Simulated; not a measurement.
```
Al N
1.0
     2.37356   -2.37356    0.00000
     2.37356    2.37356    0.00000
     0.00000    0.00000    3.70275
Al N
2 2
Direct
  0.00000 0.00000 0.00000
  0.50000 0.50000 0.50000
  0.50000 0.00000 0.25000
  0.00000 0.50000 0.75000
```

Space group I-4m2; a cell that goes back to a database of computed crystals (as listed there, or changed since), not necessarily the ambient phase; computed pressure about −6 GPa in this cell.

The calculation used DFT r2SCAN, scalar-relativistic, plane waves, PAW.

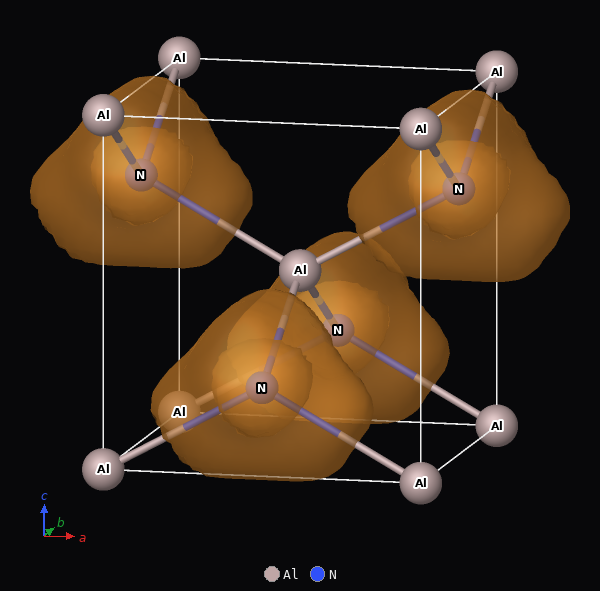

AlN. Isosurface of the electron localisation function at 0.75 (orange), seen slightly off an axis. Core shells and regions of very low density are left out. Sticks mark near contacts.

Core electrons are frozen (PAW), and the valence fields are smoothed inside the atomic spheres.

Identify the bonds, lone pairs and shells in this picture.

At this value the surface marks out two regions on N in which the atom's valence shell and bonds are merged, counted in one cell of 4 atoms. Regions shared between cells count once. Profiles from the grid: Al–N (1.92 Å): the ELF peaks at about 0.90 in the valence shell of N, 0.8 Å from its nucleus, and is about 0.85 at the midpoint.

Does the calculation make it a metal, or give it a gap?

It is gapped, with a Kohn–Sham gap of 3.3 eV on the k-point mesh (the band edges may lie off the mesh, which would make the gap smaller).

Timing: the r2SCAN single point behind this (2 atoms in its input) took 8.1 s (wall time) on one thread of Intel Xeon at 2.5 GHz (Skylake/Cascade Lake), with a peak memory of 0.38 GiB. Launch command: `dft run input.yaml --threads 1 --pin off --max-ram 2560MiB --backend cpu --events-out ev --progress --plain --runs-dir out`. The host was shared with other jobs. The program was a development build.
